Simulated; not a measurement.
Cell and atoms:

```
Nb N
1.0
     4.30382    0.00000    0.00000
     0.00000    4.30382    0.00000
     0.00000    0.00000    4.30382
Nb N
4 4
Direct
  0.50000 0.00000 0.00000
  0.50000 0.50000 0.50000
  0.00000 0.00000 0.50000
  0.00000 0.50000 0.00000
  0.00000 0.00000 0.00000
  0.00000 0.50000 0.50000
  0.50000 0.00000 0.50000
  0.50000 0.50000 0.00000
```

### Summarise the structure in words.

The compound is NbN. Its lattice is face-centred cubic, its space group Fm-3m (No. 225). Its structure type: rock salt (NaCl type). The cell has 8 atoms, namely 4 Nb, 4 N. Nb is linked to six N in an octahedral arrangement at 2.15 Å. N bonds to six Nb in an octahedral arrangement at 2.15 Å. Some metal-metal contacts may not be counted. The bonds build a three-dimensional framework.

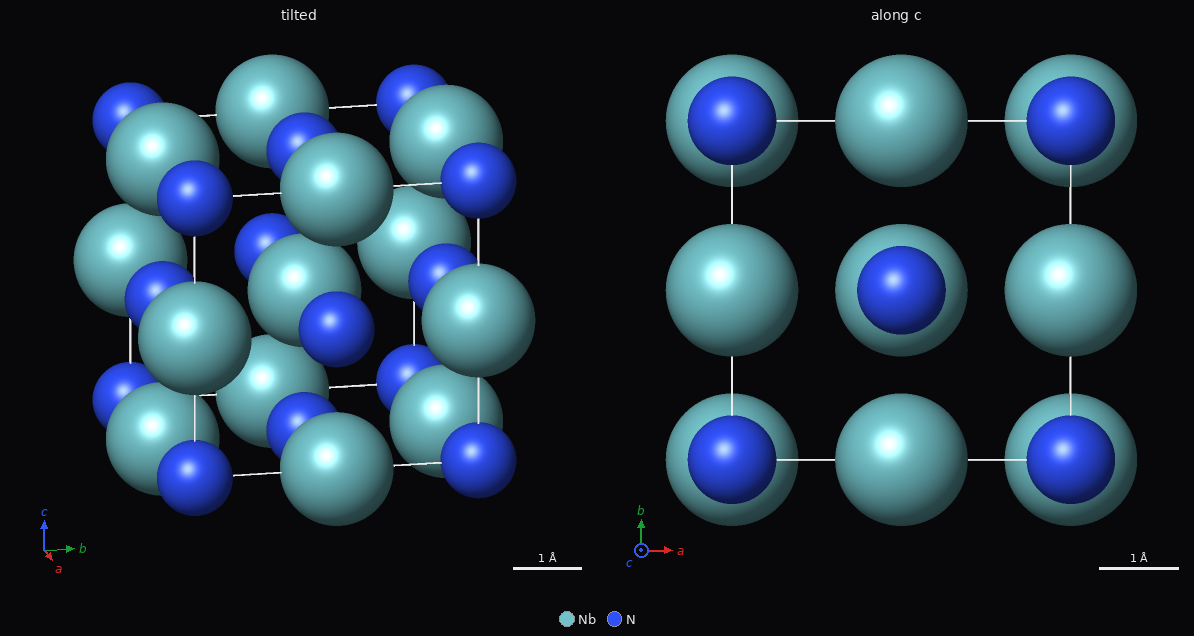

Spheres-only drawing of the structure, looking slightly off an axis and along the c axis. Lines trace the edges of the conventional unit cell. Colours: niobium teal, nitrogen blue.

Its origin is a structure as deposited in the Crystallography Open Database. The cell was then strained or its atoms displaced on purpose. It was run through an electronic-structure code as a DFT input.

Run time: the PBE phonon run behind this took 14 s of wall time on one thread of AMD EPYC 9R45 (Zen 5), with a peak memory of 0.65 GiB. Launch command: `dft run input.yaml --threads 1 --pin off --max-ram 3072MiB --backend cpu --events-out ev --progress --plain --runs-dir out`. The host was shared, so the time is rough. The program was a development build.
